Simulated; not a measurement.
# C: a changed input and its effect

System: C (6 atoms in the cell).
Method of the first run: DFT, PBE, dispersion d4, plane waves, PAW, no spin polarisation.

The structure derives from a Materials Project entry. Text and figures count atoms from 1; the logs count them from 0 in places.

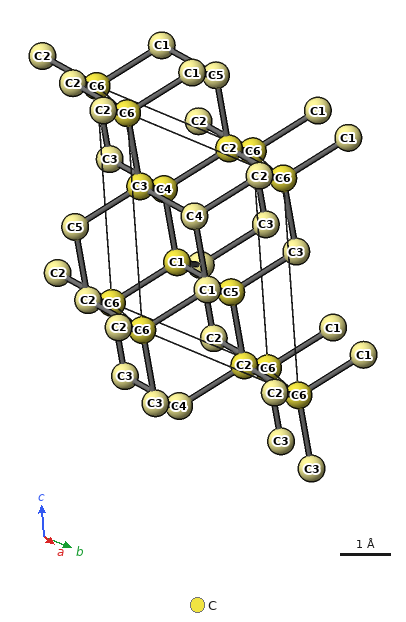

The input geometry (ball-and-stick view of the cell of the calculation, seen slightly off an axis; neighbours outside the cell are drawn fainter; atoms are numbered from 1 in the order of the input). Near neighbours in the crystal (not all of them lie inside the picture): C has 4 C at 1.55 Å.

## Input, the first run
```yaml
crystal:
  lattice:
    - [0.0, 1.7858181871, -1.7858181871]
    - [3.5716363742, 0.0, 0.0]
    - [-1.7858181871, -3.5716363742, -1.7858181871]
  atoms:
    - { symbol: C, position: [0.1666666667, 0.4166666667, 0.3333333333] }
    - { symbol: C, position: [0.5, 0.75, 0.0] }
    - { symbol: C, position: [0.8333333333, 0.0833333333, 0.6666666667] }
    - { symbol: C, position: [0.3333333333, 0.3333333333, 0.6666666667] }
    - { symbol: C, position: [0.6666666667, 0.6666666667, 0.3333333333] }
    - { symbol: C, position: [1.0, 0.0, 1.0] }
  symmetry: { detect: false }
basis:
  ecutwfc: 420
kpoints:
  mp_grid: { grid: [10, 10, 10] }
hamiltonian:
  xc: pbe
  dispersion: d4
scf:
  occupations: { method: gaussian, width: 0.02 }
output:
  forces: true
  eigenvalues: true
  stress: true
```

Launched with:
```bash
dft run input.yaml --threads 1 --pin off --max-ram 2560MiB --backend cpu --events-out ev --progress --plain --runs-dir out
```

Hardware: 1 thread of Arm Neoverse N1, 80 GiB of memory available, shared host.

## Output, shortened to warnings, some set-up lines, iterations and results (the first run)
```
Basis set: ecut = 420 eV, 673 PW (Γ), exchange–correlation on 36×48×60 points (8 copies of the dense FFT grid, shifted against one another)
Symmetry: 1 space group operations
k-points: 504 of 1000 (time reversal used)
Initial density: superposition of atomic densities (neutral atoms: chi_scale 0, normalization atom), corrected by the library's trained network
[...]
SCF iter   1: F=—  HF=-1506.121708 eV  |F-HF|=—  |Δ(HF+E_count)|=         —  Δρ=1.86e-3  dr2=3.84e-4  ethr=1.77e-3  ⟨swp⟩=6.0  Hψ=46142  notcnv=0
SCF iter   2: F=—  HF=-1506.121576 eV  |F-HF|=—  |Δ(HF+E_count)|=   1.31e-4  Δρ=8.56e-4  dr2=5.89e-5  ethr=1.60e-6  ⟨swp⟩=2.2  Hψ=19855  notcnv=0  defer=359
SCF iter   3: F=—  HF=-1506.121716 eV  |F-HF|=—  |Δ(HF+E_count)|=   1.40e-4  Δρ=1.17e-4  dr2=7.96e-7  ethr=2.46e-7  ⟨swp⟩=2.1  Hψ=13615  notcnv=0  defer=100
SCF iter   4: F=-1506.121720 eV  HF=-1506.121720 eV  |F-HF|=5.87e-8  |Δ(HF+E_count)|=   3.69e-6  Δρ=1.36e-5  dr2=7.86e-8  ethr=3.32e-9  ⟨swp⟩=2.0  Hψ=14390  notcnv=0  …
SCF iter   5: F=-1506.121720 eV  HF=-1506.121720 eV  |F-HF|=1.30e-8  |Δ(HF+E_count)|=   1.45e-8  Δρ=6.13e-6  dr2=1.74e-8  ethr=3.28e-10  ⟨swp⟩=2.0  Hψ=13537  notcnv=0  …
SCF iter   6: F=-1506.121720 eV  HF=-1506.121720 eV  |F-HF|=1.21e-10  |Δ(HF+E_count)|=   3.94e-9  Δρ=1.65e-6  dr2=6.81e-10  ethr=7.23e-11  ⟨swp⟩=3.4  Hψ=31426  notcnv=0
SCF 1 converged in 6 iterations: F = -1506.121720 eV  dr2 = 6.81e-10
SCF converged after 6 iterations
Free energy (F): -1506.121720 eV
Harris-Foulkes:  -1506.121720 eV  (|F-HF|=1.21e-10)
Internal energy: -1506.121720 eV  (E = F + TS)
E sigma→0 (E₀):  -1506.121720 eV
Fermi energy:    15.326994 eV
--- Per-component energies (eV) ---
  E_band       = 102.947367
  E_kinetic    = 552.757770
  E_local      = -368.100770  (includes V_loc(G=0)·N_el)
  E_nonlocal   = 159.799994
  E_hartree    = 80.478189
  E_xc         = -292.073334
  E_vxc        = -362.581081  (∫ρ·V_xc dr)
  E_paw        = -595.256058  (= ΣΔE_a)
  E_vpaw       = -39.885024  (= ΣTr[D̂ρ^β])
  E_aug_tail   = 0.000054  (compensation charges beyond the density's cutoff)
  E_ewald      = -1042.453025
  E_disp       = -1.274541  (pairwise vdW)
  E_smearing   = -0.000000  (= −TS)
  E_closure    = -0.000000  (closes the sum)
  Σ components = -1506.121720   (vs F -1506.121720, Δ=0.00e0)
--- Forces (eV/Å), atoms counted from 1 ---
  atom   1  C      0.00003453    -0.00001671    -0.00001716
  atom   2  C      0.00003916     0.00000985     0.00000901
  atom   3  C      0.00006099     0.00000715     0.00000673
  atom   4  C     -0.00003976     0.00000866     0.00000860
  atom   5  C     -0.00004931    -0.00000887    -0.00000906
  atom   6  C     -0.00004734    -0.00000062    -0.00000115
  max |Σ_I F_I| component: 3.03e-6 eV/Å
--- Stress (GPa, compression-positive) ---
       -5.262317      -0.000001       0.000003
       -0.000001      -5.264764       0.000550
        0.000003       0.000550      -5.264764
  P = ⅓ Tr σ = -5.2639 GPa (-52.639 kbar)
```

The input of the second run differs as follows (lines with − go, lines with + come):
```diff
-  symmetry: { detect: false }
+  band_path: { path: [VBM, CBM], npoints: 2 }
-  dispersion: d4
+checkpoint:
+  read: start.run
+  write: ck
+  compress: false
+  write_wavefunctions: false
+  write_every: 100000
```

What does this change do to the results?

The total energies belong to different models, so their difference says nothing on which is more stable or more accurate. The pressure goes from −5.26 to −0.02 GPa. The dispersion correction adds attraction between all atoms, which pulls the cell inwards and lowers the pressure. The irreducible k-points go from 504 to 171. On the same kind of shared host the second run took about 0.35 times as long.

## Output, shortened to warnings, some set-up lines, iterations and results (the second run)
```
Basis set: ecut = 420 eV, 673 PW (Γ), exchange–correlation on 36×48×60 points (8 copies of the dense FFT grid, shifted against one another)
Symmetry: 24 space group operations
k-points: 171 of 1000
Initial density: read from a saved state, or passed on in memory by an earlier SCF of this step, an earlier step, the calling program or the single point that the run made first
[...]
SCF iter   1: F=—  HF=-1504.847179 eV  |F-HF|=—  |Δ(HF+E_count)|=         —  Δρ=1.69e-7  dr2=2.74e-12  ethr=6.85e-9  ⟨swp⟩=4.1  Hψ=24944  notcnv=0
SCF iter   2: F=-1504.847180 eV  HF=-1504.847180 eV  |F-HF|=4.32e-12  |Δ(HF+E_count)|=   9.72e-7  Δρ=2.25e-7  dr2=1.17e-11  ethr=1.00e-12  ⟨swp⟩=5.4  Hψ=10742  notcnv=0
SCF 1 converged in 2 iterations: F = -1504.847180 eV  dr2 = 1.17e-11
NSCF: frozen V_eff on 46 k-points
NSCF: frozen V_eff on 46 k-points
NSCF: frozen V_eff on 46 k-points
NSCF: frozen V_eff on 46 k-points
NSCF: frozen V_eff on 46 k-points
NSCF: frozen V_eff on 3 k-points
NSCF: frozen V_eff on 16 k-points
NSCF: frozen V_eff on 24 k-points
NSCF: frozen V_eff on 14 k-points
NSCF: frozen V_eff on 18 k-points
NSCF: frozen V_eff on 26 k-points
NSCF: frozen V_eff on 16 k-points
NSCF: frozen V_eff on 11 k-points
NSCF: frozen V_eff on 14 k-points
NSCF: frozen V_eff on 12 k-points
NSCF: frozen V_eff on 9 k-points
NSCF: frozen V_eff on 6 k-points
NSCF: frozen V_eff on 4 k-points
NSCF: frozen V_eff on 2 k-points
NSCF: frozen V_eff on 2 k-points
NSCF: frozen V_eff on 2 k-points
NSCF: frozen V_eff on 3 k-points
SCF converged after 2 iterations
Free energy (F): -1504.847180 eV
Harris-Foulkes:  -1504.847180 eV  (|F-HF|=4.32e-12)
Internal energy: -1504.847180 eV  (E = F + TS)
E sigma→0 (E₀):  -1504.847180 eV
Fermi energy:    15.326987 eV
--- Per-component energies (eV) ---
  E_band       = 102.947253
  E_kinetic    = 552.757793
  E_local      = -368.100829  (includes V_loc(G=0)·N_el)
  E_nonlocal   = 159.800025
  E_hartree    = 80.478201
  E_xc         = -292.073334
  E_vxc        = -362.581080  (∫ρ·V_xc dr)
  E_paw        = -595.256065  (= ΣΔE_a)
  E_vpaw       = -39.885053  (= ΣTr[D̂ρ^β])
  E_aug_tail   = 0.000054  (compensation charges beyond the density's cutoff)
  E_ewald      = -1042.453025
  E_smearing   = -0.000000  (= −TS)
  E_closure    = 0.000000  (closes the sum)
  Σ components = -1504.847180   (vs F -1504.847180, Δ=0.00e0)
--- Forces (eV/Å), atoms counted from 1 ---
  atom   1  C      0.00004557    -0.00000000    -0.00000000
  atom   2  C      0.00004557    -0.00000000    -0.00000000
  atom   3  C      0.00004557    -0.00000000    -0.00000000
  atom   4  C     -0.00004557     0.00000000     0.00000000
  atom   5  C     -0.00004557     0.00000000     0.00000000
  atom   6  C     -0.00004557     0.00000000     0.00000000
  max |Σ_I F_I| component: 4.63e-18 eV/Å
--- Stress (GPa, compression-positive) ---
       -0.021266      -0.000000       0.000000
        0.000000      -0.023715       0.000559
        0.000000       0.000559      -0.023715
  P = ⅓ Tr σ = -0.0229 GPa (-0.229 kbar)
```

## The two runs side by side

| quantity | the first run | the second run |
| --- | --- | --- |
| outcome | converged | converged |
| free energy per atom (eV) | −251.0203 | −250.8079 |
| gap on the mesh (eV) | 4.17 | 4.17 |
| pressure (GPa) | −5.26 | −0.02 |
| largest force (eV/Å) | 0.000 | 0.000 |
| irreducible k-points | 504 | 171 |
| plane waves at Γ | 673 | 673 |
| wall time (shared host) | 49 s | 17 s |

For the first run: The cell is under a tension of 5.3 GPa at this level, so it is not at its volume of zero pressure.
